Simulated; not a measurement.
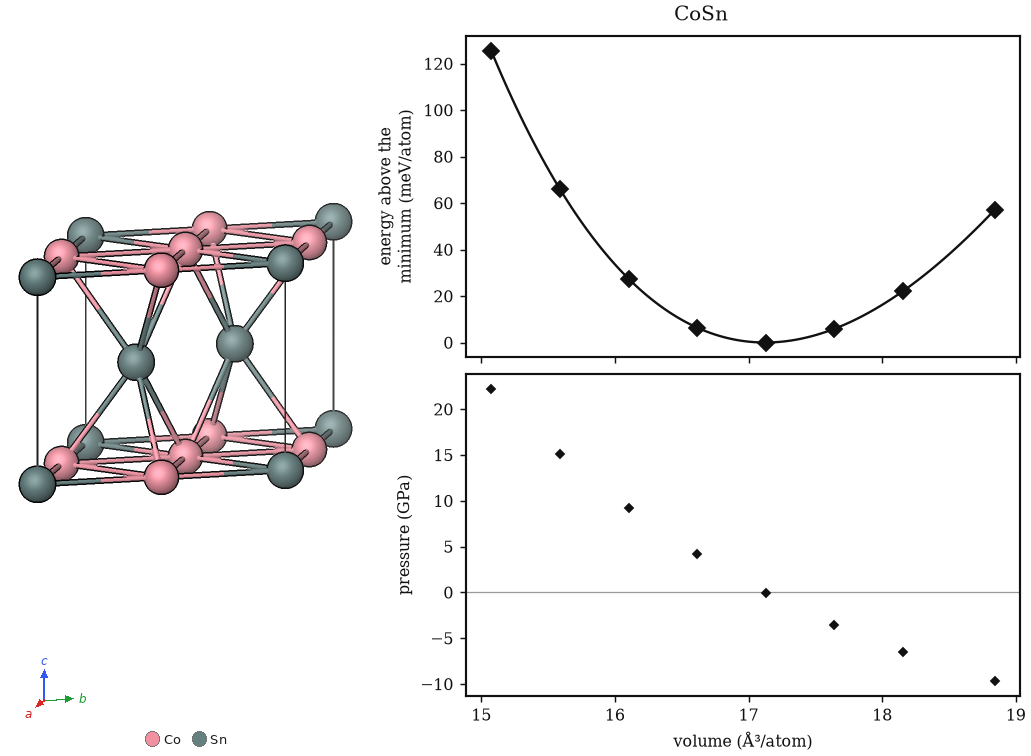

**Figure.** Energy above the minimum and pressure against volume for CoSn, space group P6/mmm (No. 191). The conventional cell is drawn beside the plot.

A third-order Birch–Murnaghan fit gives V0 = 17.12 Å³/atom, B0 = 128 GPa and B′ = 4.8. The energy above the minimum is 125.6 meV/atom at volume 15.074 Å³/atom and 57.1 meV/atom at 18.842 Å³/atom; the lowest computed point is at volume 17.129 Å³/atom (0.0 meV/atom). The pressure falls from 22.21 GPa at volume 15.074 Å³/atom to −9.67 GPa at 18.842 Å³/atom, and changes sign near 17.13 Å³/atom. The solid is metallic at every point.

Calculation: third-order Birch-Murnaghan fit to density functional energies at scaled volumes of the given relaxed cell, shape and atoms relaxed at each volume (as far as symmetry leaves them free); energies count from the fitted minimum; plane waves with PAW datasets, Γ-centred k mesh. Level: PBE, no spin polarisation.

wave cutoff 420 eV; k mesh 9×9×8; occupations Gaussian; smearing width 0.1 eV.

Cell as given: a = 5.297 Å, b = 5.297 Å, c = 4.230 Å, α = 90.00°, β = 90.00°, γ = 120.00°; 6 atoms.

Caveats: no spin polarisation, a magnetic state may lie lower.

Wall-clock times with 6 atoms in the input, where recorded: PBE fixed-volume relaxation (7 runs), 33 to 42 s each; PBE cell relaxation, 73 s. They ran on one thread of AMD EPYC 7R32 (Zen 2). The times give a sense of scale, and aren't a controlled comparison. The hosts were shared, and the program was a development build.
